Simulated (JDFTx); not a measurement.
# Run report: AlCo, geometry relaxation (part 1 of 2)

The run: geometry relaxation of AlCo (Pm-3m, 2 atoms in the cell). Method and program: Kohn-Sham DFT of a periodic cell, LDA, PseudoDojo-SR-PBE-0.5-standard, spin-polarised (JDFTx 1.7.0 (patched build)).

The structure derives from a Materials Project entry.

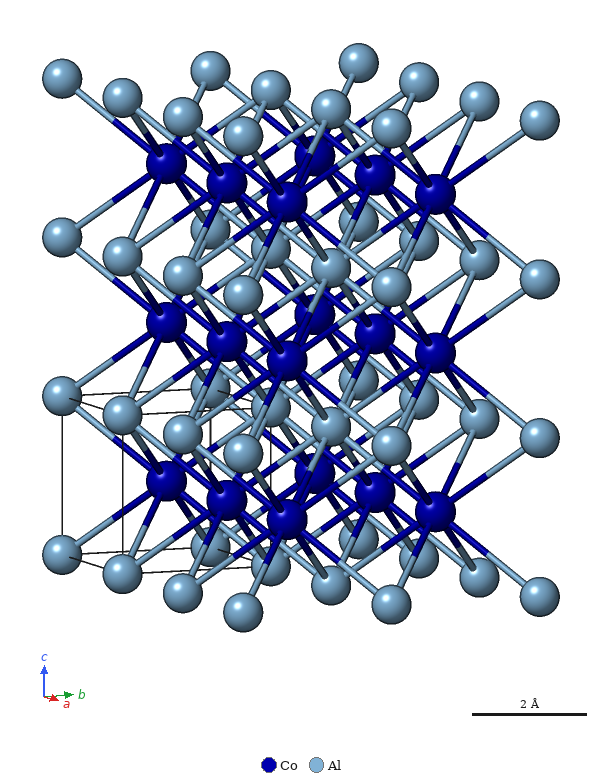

Fig. 1: The starting structure (ball-and-stick view of the cell of the calculation, repeated 3 × 2 × 3, seen slightly off an axis). Near neighbours in the crystal (not all of them lie inside the picture): Co has 8 Al at 2.44 Å; Al has 8 Co at 2.44 Å.

Input:
```
include AlCo.lattice
coords-type Lattice
include AlCo.ionpos

ion-species pseudo/Co.upf
ion-species pseudo/Al.upf
elec-cutoff 48 384
elec-ex-corr lda-PW
kpoint-folding 4 4 4
elec-smearing Fermi 0.0018374661
elec-n-bands 17
spintype z-spin
initial-magnetic-moments Co 2
elec-initial-magnetization 2 no
electronic-SCF nIterations 100 energyDiffThreshold 1e-09
electronic-minimize nIterations 30 energyDiffThreshold 1e-7
forces-output-coords Cartesian
lattice-minimize nIterations 40 energyDiffThreshold 1e-6

dump-name run.$VAR
dump End Ecomponents EigStats BandEigs Kpoints Forces Stress ElecDensity Dtot
```

File AlCo.lattice:
```
lattice \
    5.3278999018     0.0000000000     0.0000000000 \
    0.0000000000     5.3278999018     0.0000000000 \
    0.0000000000     0.0000000000     5.3278999018
```

File AlCo.ionpos:
```
ion Co     0.5000000000     0.5000000000     0.5000000000 1
ion Al     0.0000000000     0.0000000000     0.0000000000 1
```

Run as:
```bash
jdftx -c 1 -i AlCo.in -o AlCo.out
```

What the program printed:
```
*************** JDFTx 1.7.0 (patched build) ***************

Input parsed successfully to the following command list (including defaults):

basis kpoint-dependent
coords-type Lattice
core-overlap-check vector
coulomb-interaction Periodic
davidson-band-ratio 1.1
dump End Forces ElecDensity Dtot BandEigs EigStats Ecomponents Stress Kpoints
dump-name run.$VAR
elec-cutoff 48 384
elec-eigen-algo Davidson
elec-ex-corr lda-PW
elec-initial-magnetization 2.000000 no
elec-n-bands 17 1
elec-smearing Fermi 0.00183747
electronic-minimize  \
	dirUpdateScheme      FletcherReeves \
	linminMethod         DirUpdateRecommended \
	nIterations          30 \
	history              15 \
	knormThreshold       0 \
	maxThreshold         no \
	energyDiffThreshold  1e-07 \
	nEnergyDiff          2 \
	convergeAll          no \
	alphaTstart          1 \
	alphaTmin            1e-10 \
	updateTestStepSize   yes \
	alphaTreduceFactor   0.1 \
	alphaTincreaseFactor 3 \
	nAlphaAdjustMax      3 \
	wolfeEnergy          0.0001 \
	wolfeGradient        0.9 \
	abortOnFailedStep    no \
	fdTest               no
electronic-scf  \
	nIterations	100 \
	energyDiffThreshold	1e-09 \
	residualThreshold	1e-07 \
	mixFraction	0.5 \
	qMetric	0.8 \
	history	10 \
	nEigSteps	2 \
	eigDiffThreshold	1e-08 \
	mixedVariable	Density \
	qKerker	0.8 \
	qKappa	-1 \
	verbose	no \
	mixFractionMag	1.5
exchange-regularization WignerSeitzTruncated
fluid None
fluid-ex-corr lda-TF lda-PZ
fluid-gummel-loop 10 1.000000e-05
fluid-minimize  \
	dirUpdateScheme      PolakRibiere \
	linminMethod         DirUpdateRecommended \
	nIterations          100 \
	history              15 \
	knormThreshold       0 \
	maxThreshold         no \
	energyDiffThreshold  0 \
	nEnergyDiff          2 \
	convergeAll          no \
	alphaTstart          1 \
	alphaTmin            1e-10 \
	updateTestStepSize   yes \
	alphaTreduceFactor   0.1 \
	alphaTincreaseFactor 3 \
	nAlphaAdjustMax      3 \
	wolfeEnergy          0.0001 \
	wolfeGradient        0.9 \
	abortOnFailedStep    no \
	fdTest               no
fluid-solvent H2O 55.338 ScalarEOS \
	epsBulk 78.4 \
	pMol 0.92466 \
	epsInf 1.77 \
	Pvap 1.06736e-10 \
	sigmaBulk 4.62e-05 \
	Rvdw 2.61727 \
	Res 1.42 \
	tauNuc 343133 \
	poleEl 15 7 1
forces-output-coords Cartesian
initial-magnetic-moments  \
	Co 2
ion Co   0.500000000000000   0.500000000000000   0.500000000000000 1
ion Al   0.000000000000000   0.000000000000000   0.000000000000000 1
ion-species pseudo/Co.upf
ion-species pseudo/Al.upf
ion-width 0
ionic-minimize  \
	dirUpdateScheme      L-BFGS \
	linminMethod         DirUpdateRecommended \
	nIterations          0 \
	history              15 \
	knormThreshold       0.0001 \
	maxThreshold         no \
	energyDiffThreshold  1e-06 \
	nEnergyDiff          2 \
	convergeAll          no \
	alphaTstart          1 \
	alphaTmin            1e-10 \
	updateTestStepSize   yes \
	alphaTreduceFactor   0.1 \
	alphaTincreaseFactor 3 \
	nAlphaAdjustMax      3 \
	wolfeEnergy          0.0001 \
	wolfeGradient        0.9 \
	abortOnFailedStep    no \
	fdTest               no
kpoint   0.000000000000   0.000000000000   0.000000000000  1.00000000000000
kpoint-folding 4 4 4
latt-move-scale 1 1 1
latt-scale 1 1 1
lattice  \
	   5.327899901800000    0.000000000000000    0.000000000000000  \
	   0.000000000000000    5.327899901800000    0.000000000000000  \
	   0.000000000000000    0.000000000000000    5.327899901800000
lattice-minimize  \
	dirUpdateScheme      L-BFGS \
	linminMethod         DirUpdateRecommended \
	nIterations          40 \
	history              15 \
	knormThreshold       0 \
	maxThreshold         no \
	energyDiffThreshold  1e-06 \
	nEnergyDiff          2 \
	convergeAll          no \
	alphaTstart          1 \
	alphaTmin            1e-10 \
	updateTestStepSize   yes \
	alphaTreduceFactor   0.1 \
	alphaTincreaseFactor 3 \
	nAlphaAdjustMax      3 \
	wolfeEnergy          0.0001 \
	wolfeGradient        0.9 \
	abortOnFailedStep    no \
	fdTest               no
lcao-params -1 1e-06 0.00183747
pcm-variant GLSSA13
perturb-minimize  \
	nIterations            0 \
	algorithm              MINRES \
	residualTol            0.0001 \
	residualDiffThreshold  0.0001 \
	CGBypass               no \
	recomputeResidual      no
spintype z-spin
subspace-rotation-factor 1 yes
symmetries automatic
symmetry-threshold 0.0001

---------- Setting up symmetries ----------

Found 48 point-group symmetries of the bravais lattice
Found 48 space-group symmetries with basis
Applied RMS atom displacement 0 bohrs to make symmetries exact.

---------- Initializing the Grid ----------
R =
[       5.3279            0            0  ]
[            0       5.3279            0  ]
[            0            0       5.3279  ]
unit cell volume = 151.241
G =
[     1.1793          0          0  ]
[          0     1.1793          0  ]
[          0          0     1.1793  ]
Minimum fftbox size, Smin = [  48  48  48  ]
Chosen fftbox size, S = [  48  48  48  ]

---------- Initializing tighter grid for wavefunction operations ----------
R =
[       5.3279            0            0  ]
[            0       5.3279            0  ]
[            0            0       5.3279  ]
unit cell volume = 151.241
G =
[     1.1793          0          0  ]
[          0     1.1793          0  ]
[          0          0     1.1793  ]
Minimum fftbox size, Smin = [  36  36  36  ]
Chosen fftbox size, S = [  36  36  36  ]

---------- Exchange Correlation functional ----------
Initalized Slater LDA exchange.
Initalized Perdew-Wang LDA correlation.

---------- Setting up pseudopotentials ----------
Width of ionic core gaussian charges (only for fluid interactions / plotting) set to 0

Reading pseudopotential file 'pseudo/Co.upf':
  'Co' pseudopotential, 'PBE' functional
  WARNING: this pseudopotential is for another kind of functional than that of the calculation, 'lda-PW'.
  Generated using ONCVPSP code by D. R. Hamann
  17 valence electrons, 4 orbitals, 6 projectors, 1001 radial grid points, with lMax = 2
    3S    l: 0   occupation:  2.0   eigenvalue: -3.763303
    3P    l: 1   occupation:  6.0   eigenvalue: -2.412101
    3D    l: 2   occupation:  7.0   eigenvalue: -0.301498
    4S    l: 0   occupation:  2.0   eigenvalue: -0.201022
  Core radius for overlap checks: 1.60 bohrs.

Reading pseudopotential file 'pseudo/Al.upf':
  'Al' pseudopotential, 'PBE' functional
  WARNING: this pseudopotential is for another kind of functional than that of the calculation, 'lda-PW'.
  Generated using ONCVPSP code by D. R. Hamann
  3 valence electrons, 2 orbitals, 6 projectors, 1001 radial grid points, with lMax = 2
    3S    l: 0   occupation:  2.0   eigenvalue: -0.284914
    3P    l: 1   occupation:  1.0   eigenvalue: -0.099668
  Core radius for overlap checks: 1.74 bohrs.

Initialized 2 species with 2 total atoms.

Folded 1 k-points by 4x4x4 to 64 k-points.

---------- Setting up k-points, bands, fillings ----------
Reduced to 10 k-points under symmetry.
Computing the number of bands and number of electrons
Calculating initial fillings.
nElectrons:  20.000000   nBands: 17   nStates: 20

----- Setting up reduced wavefunction bases (one per k-point) -----
average nbasis = 2398.547 , ideal nbasis = 2402.282

---------- Setting up ewald sum ----------
Optimum gaussian width for ewald sums = 1.893627 bohr.
Real space sum over 1331 unit cells with max indices [  5  5  5  ]
Reciprocal space sum over 2197 terms with max indices [  6  6  6  ]

---------- Allocating electronic variables ----------
Initializing wave functions:  linear combination of atomic orbitals
Note: number of bands (17) exceeds available atomic orbitals (14)
Co (M=2) pseudo-atom majority spin occupations:   s ( 1 0.5 )  p ( 3 )  d ( 5 )
Co (M=2) pseudo-atom minority spin occupations:   s ( 1 0 )  p ( 3 )  d ( 3.5 )
Al pseudo-atom occupations:   s ( 2 )  p ( 1 )
	FillingsUpdate:  mu: +1.319905388  nElectrons: 20.000000  magneticMoment: [ Abs: 0.01678  Tot: +0.00043 ]
LCAOMinimize: Iter:   0  F: -141.0164357348875512  |grad|_K:  1.994e-02  alpha:  1.000e+00
	FillingsUpdate:  mu: +1.311640772  nElectrons: 20.000000  magneticMoment: [ Abs: 0.01496  Tot: +0.00004 ]
LCAOMinimize: Iter:   1  F: -141.2492970395135217  |grad|_K:  1.919e-02  alpha:  9.459e-02  linmin: -9.718e-02  cgtest:  9.313e-01
LCAOMinimize: 	Wrong curvature in test step, increasing alphaT to 2.837751e-01.
[... 27 lines of inner loops ...]
LCAOMinimize: Iter:  12  F: -144.5807432010752223  |grad|_K:  3.090e-06  alpha:  1.385e+00  linmin:  2.378e-04  cgtest: -1.255e-02
	FillingsUpdate:  mu: +0.591579809  nElectrons: 20.000000  magneticMoment: [ Abs: 0.51532  Tot: +0.46297 ]
LCAOMinimize: Iter:  13  F: -144.5807432067893501  |grad|_K:  7.056e-07  alpha:  2.071e-01  linmin: -1.028e-03  cgtest:  9.803e-03
LCAOMinimize: Converged (|Delta F|<1.000000e-06 for 2 iters).

--------- Lattice Minimization ---------

-------- Electronic minimization -----------
Will mix electronic density at each iteration.
	FillingsUpdate:  mu: +0.591579809  nElectrons: 20.000000  magneticMoment: [ Abs: 0.51532  Tot: +0.46297 ]
	FillingsUpdate:  mu: +0.581909993  nElectrons: 20.000000  magneticMoment: [ Abs: 0.51532  Tot: +0.46297 ]
SCF: Cycle:  0   F: -144.567277584722916   dF: +1.347e-02   |Residual|: 3.155e-01   |deigs|: 3.895e-01
	FillingsUpdate:  mu: +0.490166217  nElectrons: 20.000000  magneticMoment: [ Abs: 0.36261  Tot: +0.27940 ]
SCF: Cycle:  1   F: -144.456191428055121   dF: +1.111e-01   |Residual|: 3.745e-01   |deigs|: 9.082e-02
	FillingsUpdate:  mu: +0.553968100  nElectrons: 20.000000  magneticMoment: [ Abs: 0.31604  Tot: +0.28030 ]
SCF: Cycle:  2   F: -144.673896902784861   dF: -2.177e-01   |Residual|: 4.335e-02   |deigs|: 5.686e-02
	FillingsUpdate:  mu: +0.557537588  nElectrons: 20.000000  magneticMoment: [ Abs: 0.22823  Tot: +0.17187 ]
SCF: Cycle:  3   F: -144.673827791911805   dF: +6.911e-05   |Residual|: 2.795e-02   |deigs|: 2.129e-03
	FillingsUpdate:  mu: +0.557070164  nElectrons: 20.000000  magneticMoment: [ Abs: 0.16742  Tot: +0.13172 ]
SCF: Cycle:  4   F: -144.674204653922288   dF: -3.769e-04   |Residual|: 1.035e-02   |deigs|: 2.039e-03
	FillingsUpdate:  mu: +0.556959288  nElectrons: 20.000000  magneticMoment: [ Abs: 0.14486  Tot: +0.11459 ]
SCF: Cycle:  5   F: -144.674245549552523   dF: -4.090e-05   |Residual|: 6.842e-03   |deigs|: 4.608e-04
	FillingsUpdate:  mu: +0.556883000  nElectrons: 20.000000  magneticMoment: [ Abs: 0.11041  Tot: +0.09477 ]
SCF: Cycle:  6   F: -144.674263774337106   dF: -1.822e-05   |Residual|: 2.467e-03   |deigs|: 3.958e-04
	FillingsUpdate:  mu: +0.556871971  nElectrons: 20.000000  magneticMoment: [ Abs: 0.09717  Tot: +0.08548 ]
SCF: Cycle:  7   F: -144.674267359248461   dF: -3.585e-06   |Residual|: 1.144e-03   |deigs|: 2.114e-04
	FillingsUpdate:  mu: +0.556880824  nElectrons: 20.000000  magneticMoment: [ Abs: 0.09268  Tot: +0.08182 ]
SCF: Cycle:  8   F: -144.674267950226692   dF: -5.910e-07   |Residual|: 7.487e-04   |deigs|: 1.041e-04
	FillingsUpdate:  mu: +0.556882154  nElectrons: 20.000000  magneticMoment: [ Abs: 0.08472  Tot: +0.07619 ]
SCF: Cycle:  9   F: -144.674268351678364   dF: -4.015e-07   |Residual|: 1.087e-04   |deigs|: 1.315e-04
	FillingsUpdate:  mu: +0.556887476  nElectrons: 20.000000  magneticMoment: [ Abs: 0.08343  Tot: +0.07521 ]
SCF: Cycle: 10   F: -144.674268395956119   dF: -4.428e-08   |Residual|: 8.521e-05   |deigs|: 9.634e-05
	FillingsUpdate:  mu: +0.556897080  nElectrons: 20.000000  magneticMoment: [ Abs: 0.08306  Tot: +0.07486 ]
SCF: Cycle: 11   F: -144.674268421075396   dF: -2.512e-08   |Residual|: 4.549e-05   |deigs|: 9.675e-05
	FillingsUpdate:  mu: +0.556905764  nElectrons: 20.000000  magneticMoment: [ Abs: 0.08211  Tot: +0.07416 ]
SCF: Cycle: 12   F: -144.674268426520513   dF: -5.445e-09   |Residual|: 3.249e-05   |deigs|: 9.320e-05
	FillingsUpdate:  mu: +0.556903423  nElectrons: 20.000000  magneticMoment: [ Abs: 0.08223  Tot: +0.07424 ]
SCF: Cycle: 13   F: -144.674268428963956   dF: -2.443e-09   |Residual|: 9.665e-06   |deigs|: 2.136e-04
	FillingsUpdate:  mu: +0.556903295  nElectrons: 20.000000  magneticMoment: [ Abs: 0.08222  Tot: +0.07424 ]
SCF: Cycle: 14   F: -144.674268429343414   dF: -3.795e-10   |Residual|: 1.007e-05   |deigs|: 1.256e-04
	FillingsUpdate:  mu: +0.556903791  nElectrons: 20.000000  magneticMoment: [ Abs: 0.08218  Tot: +0.07422 ]
SCF: Cycle: 15   F: -144.674268429526336   dF: -1.829e-10   |Residual|: 6.231e-06   |deigs|: 1.158e-04
SCF: Converged (|Delta E|<1.000000e-09 for 2 iters).

Setting wave functions to eigenvectors of Hamiltonian
# Lattice vectors:
R =
[       5.3279            0            0  ]
[            0       5.3279            0  ]
[            0            0       5.3279  ]
unit cell volume = 151.241

# Strain tensor in Cartesian coordinates:
[            0            0            0  ]
[            0            0            0  ]
[            0            0            0  ]

# Stress tensor in Cartesian coordinates [Eh/a0^3]:
[  3.10168e-05            0            0  ]
[            0  3.10168e-05            0  ]
[            0            0  3.10168e-05  ]

# Ionic positions in lattice coordinates:
ion Co   0.500000000000000   0.500000000000000   0.500000000000000 1
ion Al   0.000000000000000   0.000000000000000   0.000000000000000 1

# Forces in Cartesian coordinates:
force Co   0.000000000000000  -0.000000000000000   0.000000000000000 1
force Al  -0.000000000000000  -0.000000000000000   0.000000000000000 1

# Energy components:
   Eewald =      -87.0241685203948805
       EH =       51.3768136847528396
     Eloc =     -140.8160257450674919
      Enl =      -18.3244077534192904
      Exc =      -28.8545255691907911
 Exc_core =       10.3789213556791200
       KE =       68.5897418378500277
-------------------------------------
     Etot =     -144.6736507097904507
       TS =        0.0006177197358878
-------------------------------------
        F =     -144.6742684295263359

LatticeMinimize: Iter:   0  F: -144.674268429526336  |grad|_K:  1.525e-03

#--- Lowdin population analysis ---
# oxidation-state Co +0.391
# magnetic-moments Co +0.076
# oxidation-state Al -0.219
# magnetic-moments Al -0.000
```
